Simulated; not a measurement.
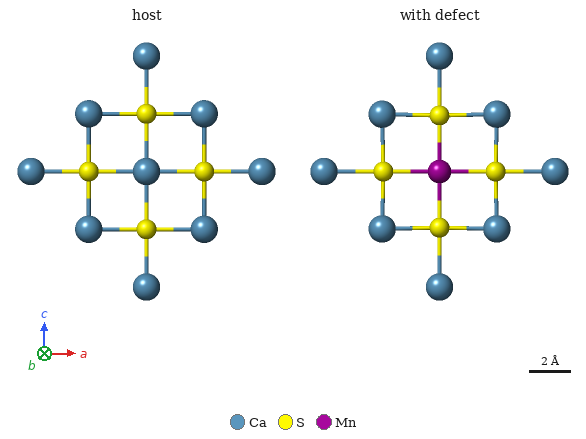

Left: perfect CaS. Right: the same region with one point defect, after relaxing the atoms in a supercell of 32 sites. The picture is a ball-and-stick view of the atoms within 6.0 Å of one point, in a slice 5.0 Å thick across the line of sight, seen along the b axis.

Method: DFT PBE, scalar-relativistic, plane waves, PAW. Settings: plane-wave cutoff 420 eV; k-point mesh 2 × 2 × 2; occupations gaussian; smearing width 0.01 eV; mesh shifted by (0.5, 0.5, 0.5); collinear spin. The cell is small and the k-mesh coarse, so the numbers are rough. A uniform background neutralises the charged cell. The axes drawn are those of the host's conventional cell.

Question: Which defect is it?

Answer: A calcium atom is replaced by manganese.

The charge state of the cell is −1.

Question: What does the relaxation do around it?

Answer: In the host the Ca atom has 6 S at 2.86 Å; the Mn atom ends with 6 S at 2.77 Å. Of the host's atoms, a sulfur atom moves furthest from its site, by 0.08 Å.

Wall times with 32 atoms in the input, where recorded: PBE single point, 1.7 s; PBE relaxation, 17 s. They ran on 4 threads of AMD EPYC 9R45 (Zen 5). The times give a sense of scale, and aren't a controlled comparison. The machines were shared with other jobs. The program was a development build.
